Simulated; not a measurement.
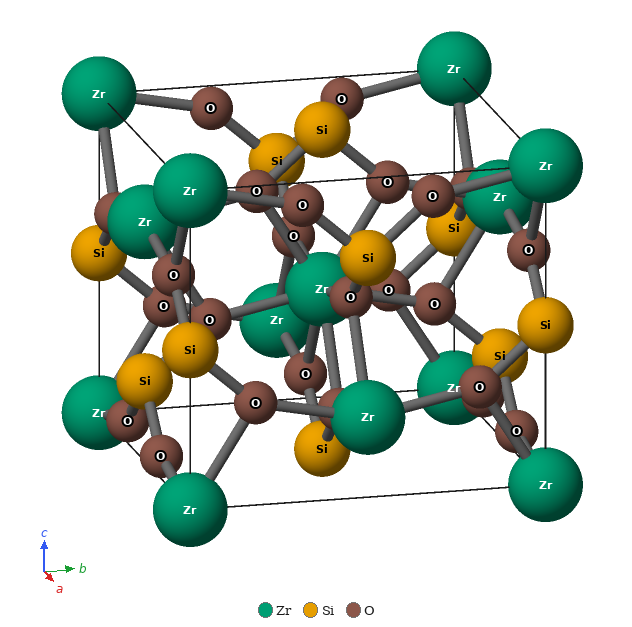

Figure: ball-and-stick view slightly off an axis. The parallelepiped is the conventional unit cell.

ZrSiO$_{4}$, space group I4_1/amd (No. 141), a = 6.624 Å, b = 6.624 Å, c = 5.989 Å, α = 90.00°, β = 90.00°, γ = 90.00°. Starting structure: a structure as deposited in the Crystallography Open Database. Earlier steps of the study may have refined or changed the cell and positions. It went into a calculation with the program.

This one geometry was computed with an electronic-structure code (DFT, plane waves, PAW) at six levels of theory: dielectric-dependent PBE0 (fraction 1/eps_inf of PBE), r2SCAN, PBE with spin-orbit coupling, HSE06, PBE and LDA. It was relaxed beforehand with r2SCAN.

### Which level gives the highest pressure at this volume, and what does that say about its equilibrium volume?

Highest: PBE with spin-orbit coupling (5.3 GPa) and PBE (5.3 GPa), which points to the largest equilibrium volume. Lowest, with the smallest volume: LDA (-6.0 GPa). Levels within 0.5 GPa of each other can't be told apart.

### How does the band gap change with the level of theory?

LDA: a gap of 4.59 eV, indirect; PBE with spin-orbit coupling: a gap of 4.68 eV, indirect; PBE: a gap of 4.68 eV, indirect; r2SCAN: a gap of 5.24 eV, indirect; HSE06: a gap of 6.45 eV, indirect; dielectric-dependent PBE0 (fraction 1/eps_inf of PBE): a gap of 7.13 eV, indirect.

### Collect the results in a table.

| level | cutoff (eV) | k-mesh of the run's cell | gap (eV) | pressure (GPa) |
| --- | --- | --- | --- | --- |
| dielectric-dependent PBE0 (fraction 1/eps_inf of PBE) | 420 | 4×4×4 | 7.13 | -1.3 |
| r2SCAN | 500 | 6×6×6 | 5.24 | 0.0 |
| PBE with spin-orbit coupling | 420 | 6×6×6 | 4.68 | 5.3 |
| HSE06 | 420 | 4×4×4 | 6.45 | -1.5 |
| PBE | 420 | 6×6×6 | 4.68 | 5.3 |
| LDA | 420 | 6×6×6 | 4.59 | -6.0 |

Gaps are taken on the k-mesh, the band path or extra points of each run.

Timing: 6 timed runs behind this (inputs of 12 atoms) took 4.6 s to 2.8 min of wall time each (median 23 s), on 4 threads of Arm Neoverse V1. Among them: LDA single point, 4.6 s; PBE band structure, 7.3 s; r2SCAN single point, 9.6 s; HSE06 single point, 2.1 min. Launch command: `dft run input.yaml --threads 4 --pin off --max-ram 7372MiB --backend cpu --events-out ev --progress --plain --runs-dir out`. This isn't a like-for-like benchmark. The hosts were shared with other jobs. The program was a development build.
